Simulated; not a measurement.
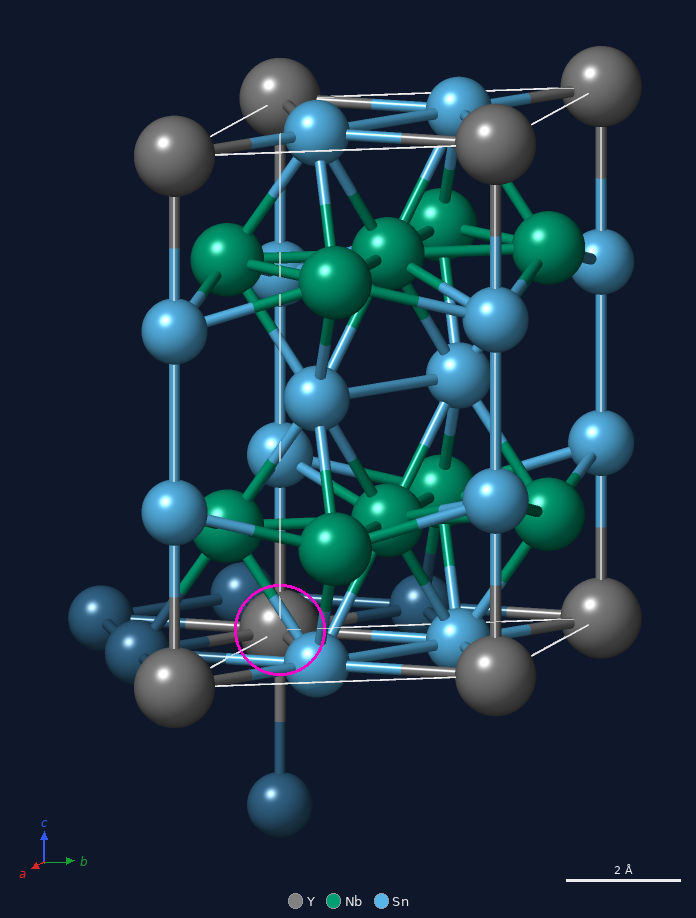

The crystal in a ball-and-stick representation, seen slightly off an axis. The lines enclose the conventional unit cell; boundary atoms appear with their images. The neighbours of the ringed atom that lie outside the box are added in fainter colours.

Unit-cell dimensions: a = 5.750 Å, b = 5.750 Å, c = 9.500 Å, α = 90.00°, β = 90.00°, γ = 120.00°.

Determine the stoichiometry.

YNb₆Sn₆. The cell holds 1 Y, 6 Nb, 6 Sn, counting shared atoms by their share.

Space group?

P6/mmm (No. 191), with Y on 1a, Nb on 6i, Sn on 2e, Sn on 2d and Sn on 2c.

The model was built from a measured structure from the Crystallography Open Database. Earlier steps of the study may have refined or changed the cell and positions. It went into a calculation with the program.

Run time: the run behind this (13 atoms in its input) needed 65 s on one thread of Arm Neoverse V1, with a peak memory of 0.88 GiB. The host was shared, so the time is rough. The program was a development build.
